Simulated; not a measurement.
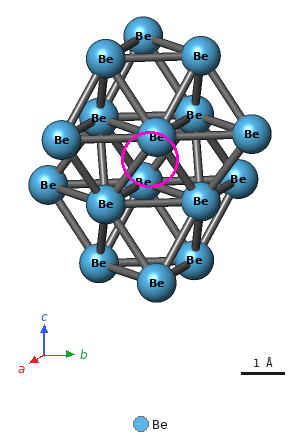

Perfect Be. A ball-and-stick model of the atoms within 3.0 Å of one point, in a slice 4.2 Å thick across the line of sight, seen slightly off an axis.

Method: DFT PBE, scalar-relativistic, plane waves, PAW. Set-up: plane-wave cutoff 420 eV; k-point mesh 8 × 8 × 8; occupations gaussian; smearing width 0.1 eV; mesh shifted by (0.5, 0.5, 0.5); no spin polarisation. The cell is small and the k-mesh coarse, so the numbers are rough. The axes drawn are those of the host's conventional cell.

An extra fluorine atom is put between the host's atoms (an interstitial) at the ringed place, in charge state 0. The supercell has 8 sites, and the atoms are relaxed at the host's cell.

Q: Predict the relaxed surroundings of the defect.

A: The F atom starts with 6 Be at 1.58 Å around its place and ends with 6 Be at 1.73 to 1.78 Å. Of the host's atoms, a beryllium atom moves furthest from its site, by 0.20 Å. Relaxing the atoms from the host's sites lowers the energy by 2.25 eV. At a tolerance of 0.02 Å the relaxed supercell has space group C2/m.

The relaxed defect, seen from the same direction:

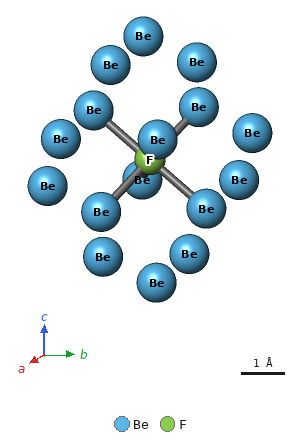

Wall time of the runs, where recorded: PBE single point (8 atoms), 1 s; PBE relaxation (9 atoms), 13 s. They ran on 4 threads of Intel Xeon Platinum 8488C (Sapphire Rapids). Each time covers all that its run computed. The machines were shared, and the program was a development build.
